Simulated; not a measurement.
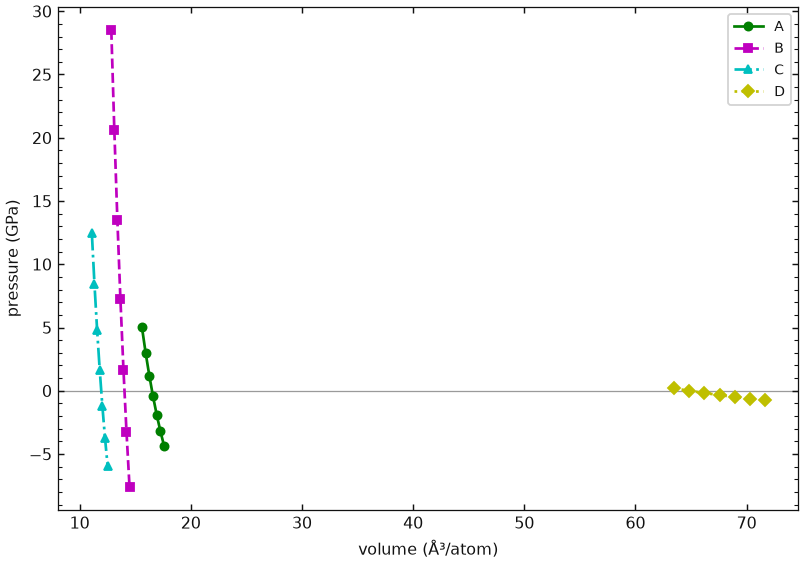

The plot gives the computed pressure against volume, with one curve for each element, for Al, Ba, Cu and Rh (all in space group Fm-3m (No. 225)). The labels are replaced by letters.

Computed with an electronic-structure code: all-electron LAPW DFT, no spin polarisation; energies at scaled volumes of the given cell, shape and fractions fixed, counted from the fit's minimum, third-order Birch-Murnaghan fit. Level: PBE.

- occupations: Fermi–Dirac
- smearing width: 0.05 eV
- potentials: all electron LAPW, scalar relativistic

Question: Which letter stands for which compound?

Answer: A: Al; B: Rh; C: Cu; D: Ba.

Cost: 4 timed runs behind this (PBE equation of state) took 11 to 33 s of wall time each, on one thread of various Arm Neoverse and Intel Xeon processors. The hosts were shared, so the times are rough. The program was a development build.
